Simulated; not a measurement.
## A point defect in AlGaAs2: an electron-density study

Supercell: a = 8.02 Å, b = 13.30 Å, c = 13.90 Å, α = 95.00°, β = 90.00°, γ = 98.68°.

The calculation used DFT PBE, scalar-relativistic, plane waves, PAW.

Core electrons are frozen (PAW), so the maps are meaningful between the atoms, not at the nuclei.

Part 1: The defect

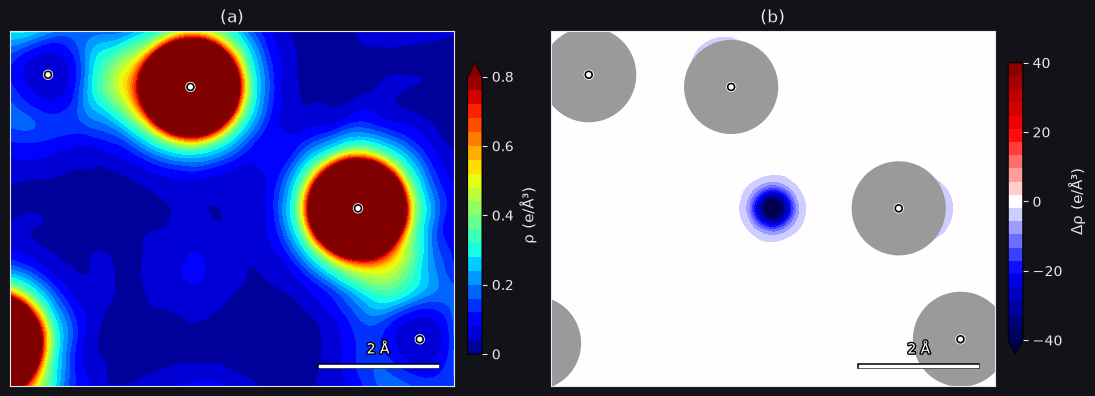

A point defect in AlGaAs2, in a 64-site supercell (relaxed): (a) valence pseudo-density and (b) its difference from the perfect crystal, on a plane through the defect site (centre) and two of its neighbours; periodic copies of the defect may show near the edges. Circles mark nuclei; grey discs cover the cores in (b).

Host space group R3m; k mesh 2×1×1, Gaussian smearing of 0.05 eV; spin-polarised. The host cell comes from a database of computed structures, not from a measurement. Periodic copies of the defect are only 8.0 Å apart, so its states may overlap. The defect started at one place with small seeded moments; other sites and spin states weren't tried.

**Which defect is it: interstitial Li, interstitial H or a gallium vacancy?**

A gallium vacancy: the site holds no atom, and the density that its bonds or shells gave is missing. Counted by group (filled d shells left out), the cell holds 3 valence electrons fewer than the perfect one, and no moment. The electron count is odd, yet no moment remains: both spins share partly filled bands (by smearing, or filled at some k-points only), which isn't shown to be the ground state.

Part 2: States near the Fermi level

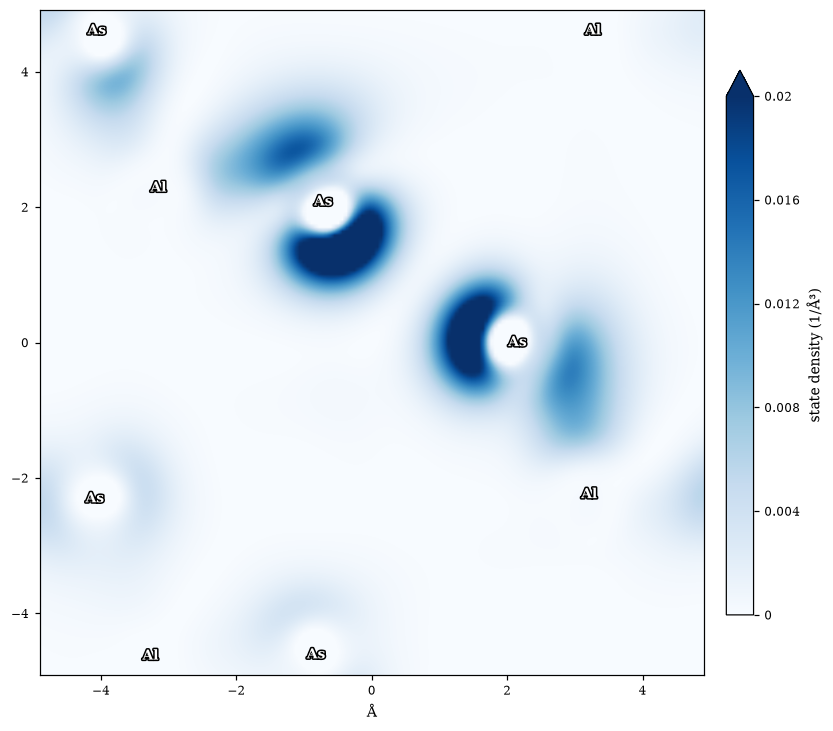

A gallium vacancy in AlGaAs2 (64-site supercell, relaxed). Density of the Kohn–Sham states between −0.25 and +0.25 eV from the Fermi level, scaled to one electron: a map on a plane through the defect site (centre) and two of its neighbours; periodic copies of the defect may show near the edges.

**Describe this state.**

The summed density of these states is partly localised: about 45 % of it stands above the even share that like atoms far from the site hold, and about 40 % lies on the four atoms within 2.3 Å of the site, out of 63. The largest shares are on four As atoms 2.2 Å from the site (40 % together). Shares are sums over atomic cells sized by the Bader volumes. Semilocal functionals tend to spread such a state over equivalent atoms; it may sit on fewer of them in truth. The cell has no gap at its Fermi level, and in so small a cell a shallow state also piles up near the site, so this doesn't show a bound level. Projected on a minimal set of atomic orbitals, a measure other than the cells, its character is As 4p (85 %). The window holds 4.0 one-electron states a cell. The perfect supercell's gap on this k mesh is 0.9 eV (semilocal functionals narrow gaps, and a coarse mesh can miss the band edges).

Part 3: Changing the charge

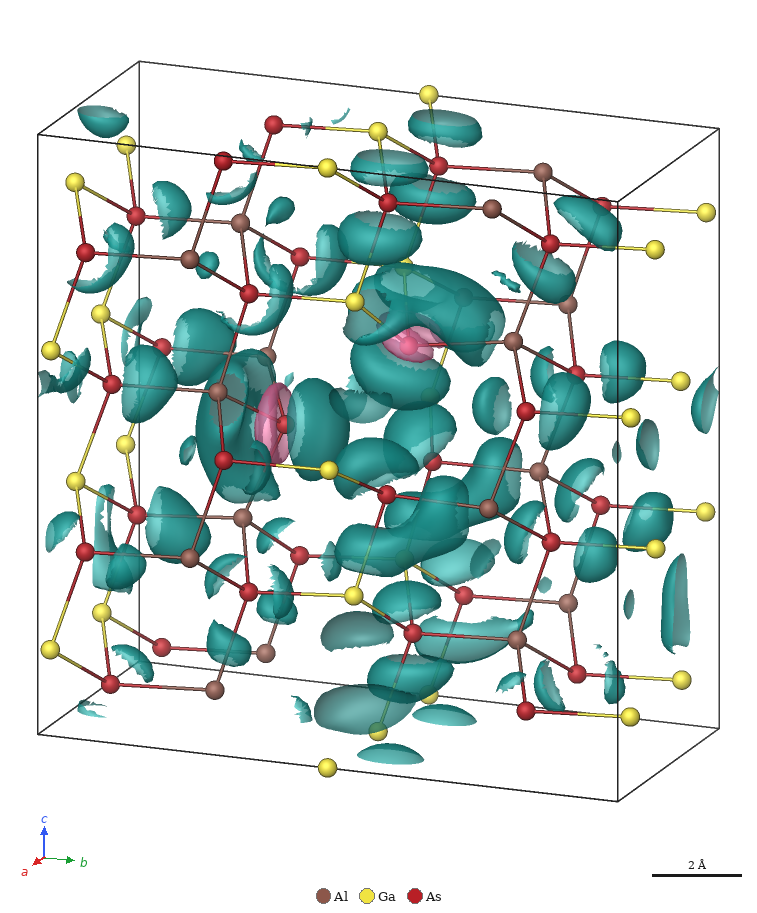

A gallium vacancy in AlGaAs2 (64-site supercell, charge −2 at the neutral defect's positions). Change of density from the neutral defect, for each electron added, positive where density is gained: teal surfaces at +0.002 and pink ones at −0.002 1/Å³, in the supercell (defect at the centre) seen slightly off an axis (the regions close to the nuclei are left out). Cores are masked to 0.8 Å (Al), 0.8 Å (Ga) and 0.8 Å (As).

Host space group R3m; k mesh 2×1×1, Gaussian smearing of 0.05 eV; spin-polarised; the charge is compensated by a uniform background, with no correction for the cell's size. The host cell comes from a database of computed structures, not from a measurement. Periodic copies of the defect are only 8.0 Å apart, so its states may overlap. The defect started at one place with small seeded moments; other sites and spin states weren't tried.

**Where does the charge come from or go?**

The map is the change of the whole density, so it holds the host's screening as well as the carrier: about 10 % of it stands above the even share that like atoms far from the site hold, and about 15 % lies on the four atoms within 2.3 Å of the site, out of 63. The largest shares are on one As atom 2.2 Å from the site (under 10 %).
- Shares are sums over atomic cells sized by the Bader volumes.
- The moment goes from 0.0 to 0.1 μB; a value that isn't whole means levels partly filled under the smearing.
- The neutral cell has no gap at its Fermi level: its highest electrons sit in a partly filled band, so moments needn't be whole; PBE's narrow gaps, its spreading of carriers and the small cell can add to this.

Run times: 2.8 min (neutral defect), 19 s (perfect supercell), 3.1 min (state densities) and 3.1 min (charged defect), on 8 threads of Arm Neoverse V2 (shared host).
